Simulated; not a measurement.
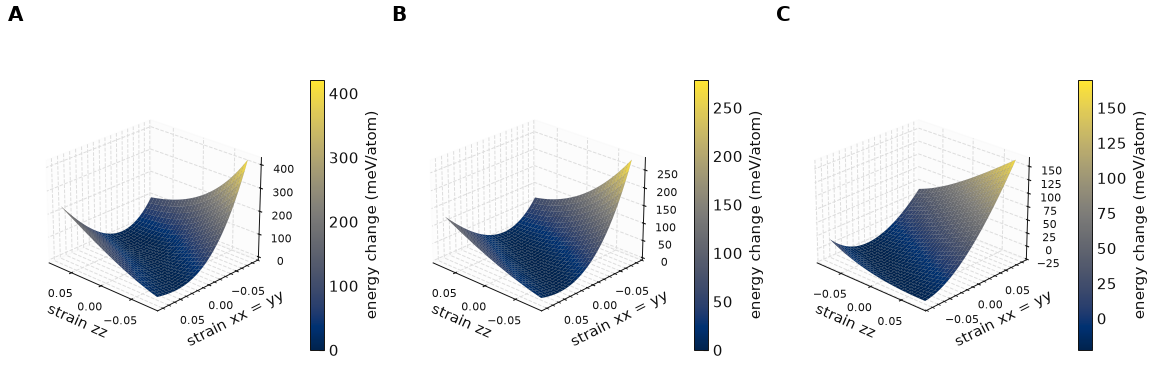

Each panel shows the map of the energy change over strain zz and strain xx = yy for one of these solids: Ga, I4/mmm (No. 139), 17.6 Å³/atom; Sb, P6_3/mmc (No. 194), 26.2 Å³/atom; Sr, Im-3m (No. 229), 57.0 Å³/atom.

Computed with an electronic-structure code: biaxial strain in the xy plane and strain along z of a crystal, fractional coordinates fixed, by plane-wave density functional theory with PAW datasets, free energies less that of the undisturbed cell, pressure positive in compression. Level: PBEsol, no spin polarisation.

> Which panel belongs to which solid?

A is Sb (energy change from 0 meV/atom to 421 meV/atom); B is Ga (energy change from 0 meV/atom to 279 meV/atom); C is Sr (energy change from −22 meV/atom to 170 meV/atom).

For Ga, limits of the calculation: reference crystal is not relaxed.

For Sb, limits of the calculation: reference crystal is not relaxed.

For Sr, limits of the calculation: reference crystal is not relaxed.

Run times: 75 of the runs behind this (PBEsol single point) took 4.1 to 17 s of wall time each (median 9.9 s), on one thread of various Arm Neoverse processors. The hosts were shared, and the program was a development build.
